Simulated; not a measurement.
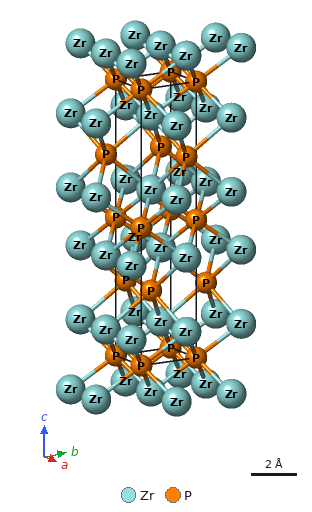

Starting structure of solid ZrP (set up in P6_3/mmc) (coarse preliminary run). The picture is a ball-and-stick view of the cell of the calculation, seen slightly off an axis.

Computed with an electronic-structure code, DFT PBE+D3(BJ), scalar-relativistic, plane waves, PAW.

Input
```yaml
crystal:
  lattice:
    - [3.70870876, 0.0, 0.0]
    - [-1.85435438, 3.2118361, 0.0]
    - [0.0, 0.0, 12.56778049]
  atoms:
    - { symbol: Zr, position: [0.33333334, 0.66666669, 0.38415003] }
    - { symbol: Zr, position: [0.66666669, 0.33333334, 0.88415003] }
    - { symbol: Zr, position: [0.66666669, 0.33333334, 0.61584997] }
    - { symbol: Zr, position: [0.33333334, 0.66666669, 0.11584998] }
    - { symbol: P, position: [0.66666669, 0.33333334, 0.25] }
    - { symbol: P, position: [0.33333334, 0.66666669, 0.75] }
    - { symbol: P, position: [0.0, 0.0, 0.5] }
    - { symbol: P, position: [0.0, 0.0, 0.0] }
basis:
  ecutwfc: 420
kpoints:
  mp_grid: { grid: [6, 6, 2] }
hamiltonian:
  xc: pbe
  dispersion: d3bj
scf:
  occupations: { method: gaussian, width: 0.1 }
  lower_state_search: "off"
output:
  forces: true
  stress: true
  eigenvalues: true
relax:
  adjacent_minimum: "off"
  f_tol: 0.04
  max_steps: 70
  cell: { stress_tol: 0.4 }
```

Launched with:
```bash
dft run input.yaml --threads 1 --pin off --max-ram 2048MiB --backend cpu --events-out ev --progress --plain --runs-dir out
```

Question: What does the optimiser find from here?

Answer: Over 2 accepted moves (4 points after the start) the energy falls by 10.2 meV per atom. The largest force component goes from 0.039 to 0.0069 eV/Å. The pressure goes from −4.75 to 0.07 GPa. The line search rejected the trial step at point 1 of the run. At 1 point the geometry stayed and the basis and grid were re-selected for the new cell (energy shift of 0.1 meV per atom at most each time). The largest moves relative to the cell, 0.004 Å, are those of Zr1, Zr2, Zr3 and Zr4. Zr3 goes along +c. P stays in place. The drawn cell changes as follows: a = b 3.709 → 3.656 Å (−1.4 %), c 12.568 → 12.479 Å (−0.7 %); the volume changes by −3.5 %. Among the contacts that change: Zr1–P5 2.725 → 2.691 Å, Zr1–Zr4 3.372 → 3.340 Å, Zr1–P7 2.589 → 2.561 Å. The space group stays P6_3/mmc (No. 194).

The end point in the same view:

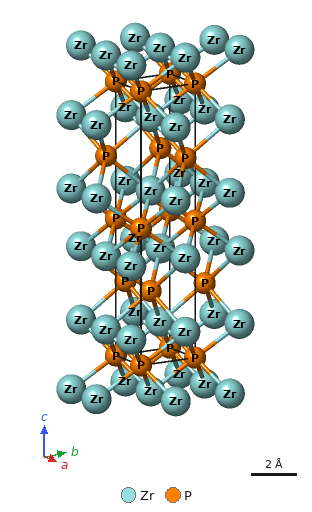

The PBE+D3(BJ) cell relaxation behind this (8 atoms in its input) needed 33 s on one thread of Intel Xeon Platinum 8488C (Sapphire Rapids), with a peak memory of 0.57 GiB. The host was shared with other jobs. The program was a development build.
